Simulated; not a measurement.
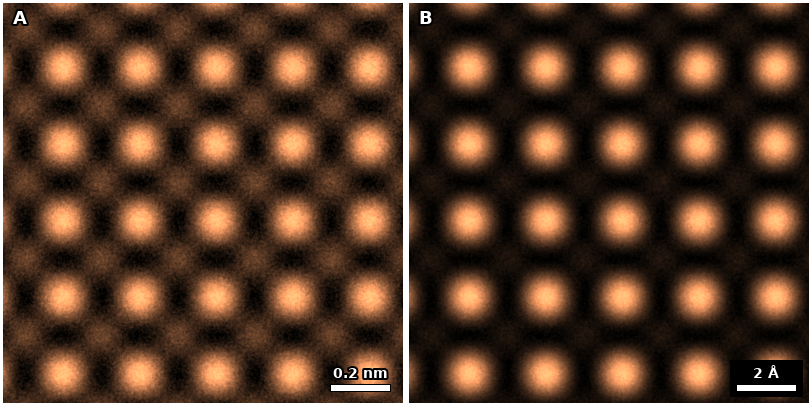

Two simulated images of the same area of NiPt (P4/mmm, No. 123) along [001], with a probe of 1.30 Å. One is incoherent Z contrast (Z^1.6 per atom), the other the projected potential of neutral atoms blurred by the probe (iDPC-like, thin sample). Brightness is counted from the darkest point of the image. Shot noise was added. Atomic positions: the end point of a relaxation with the program, DFT PBEsol, scalar-relativistic, plane waves, PAW.

Which panel is which, and how can one tell?

B is the Z-contrast image and A the potential image. The columns of 1 Ni per repeat reach about 9 % of the brightest peak (1 Pt) in B but about 32 % in A, mainly since the potential grows much more slowly with atomic number.

Cost: a run of the PBEsol cell relaxation behind this (2 atoms in its input) took 5 min on one thread of Arm Neoverse N1, with a peak memory of 0.58 GiB. The host was shared, and the program was a development build.
